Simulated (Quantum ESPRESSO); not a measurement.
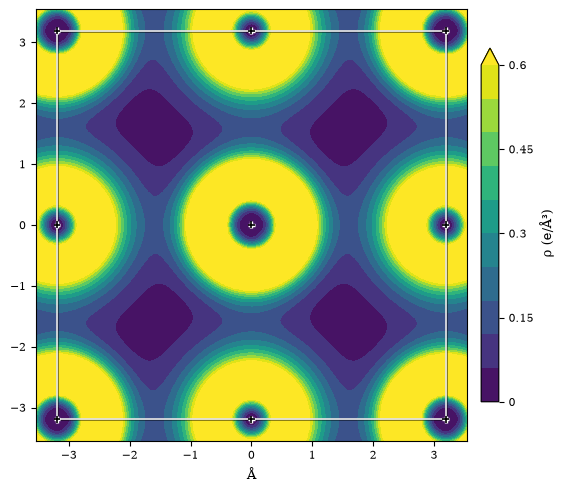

The valence charge density (pseudo) on a plane through atoms (crosses mark nuclei in the plane).

The calculation used Kohn-Sham DFT of a periodic cell, PBE, PseudoDojo 0.4.1 SR PBE standard in Quantum ESPRESSO 7.5.

Candidates:
A. Y, a = 3.65 Å, b = 3.65 Å, c = 5.73 Å, α = 90.00°, β = 90.00°, γ = 120.00°. Space group P6₃/mmc.
B. BaS, a = 6.39 Å, b = 6.39 Å, c = 6.39 Å, α = 90.00°, β = 90.00°, γ = 90.00°. Space group Fm-3m.
C. HfS₂, a = 3.64 Å, b = 3.64 Å, c = 6.06 Å, α = 90.00°, β = 90.00°, γ = 120.00°. Space group P-3m1; a cell that goes back to a database of computed crystals (as listed there, or changed since), not necessarily the ambient phase.

Question: Which system is this?

Answer: Candidate B: BaS on the (100) plane of the conventional cell, which holds Ba and S. Ba–S (3.19 Å): the density is about 0.15 e/Å³ at the midpoint.

Run times: 3 timed runs behind this (PBE band structure; inputs of 2 to 3 atoms) took 46 s to 1.8 min of wall time each, on one thread of Arm Neoverse V1. The hosts were shared with other jobs, which can slow a run.
